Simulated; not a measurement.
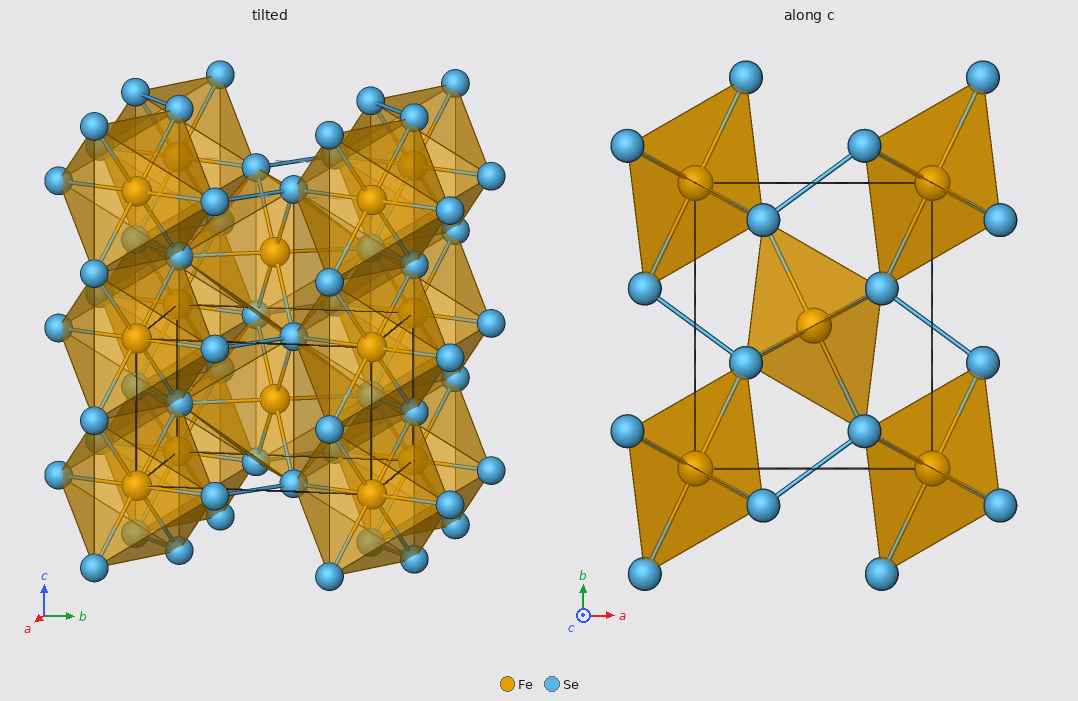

The image is a polyhedral drawing of a crystal, viewed slightly off an axis and along the c axis. 1×1×2 cells are drawn; the solid outline is the conventional unit cell. A few atoms beyond the faces are included.

FeSe2, space group Pnnm (No. 58), a = 4.78 Å, b = 5.76 Å, c = 3.58 Å, α = 90.00°, β = 90.00°, γ = 90.00°.

Calculation details: DFT, PBE, plane waves, PAW; a plane-wave cutoff of 420 eV, a 4×4×6 k-point grid, no spin polarisation (a spin-restricted run, not always the ground state).

Question: What is the band gap, if any?

Answer: A semiconductor at this level, with a gap of 0.50 eV, indirect; the smallest direct gap is 0.88 eV.

Question: What value of the electronic dielectric constant results?

Answer: ε∞ averages 24.5.

Origin of the cell: a structure listed in the Materials Project. Earlier steps of the study may have refined or changed the cell and positions. An electronic-structure calculation with the program was run on it.

Time and hardware: the run behind this (6 atoms in its input) took 2.1 min of wall time on 2 threads of AMD EPYC 7R13 (Zen 3), with a peak memory of 1.8 GiB. The host was shared with other jobs. The program was a development build.
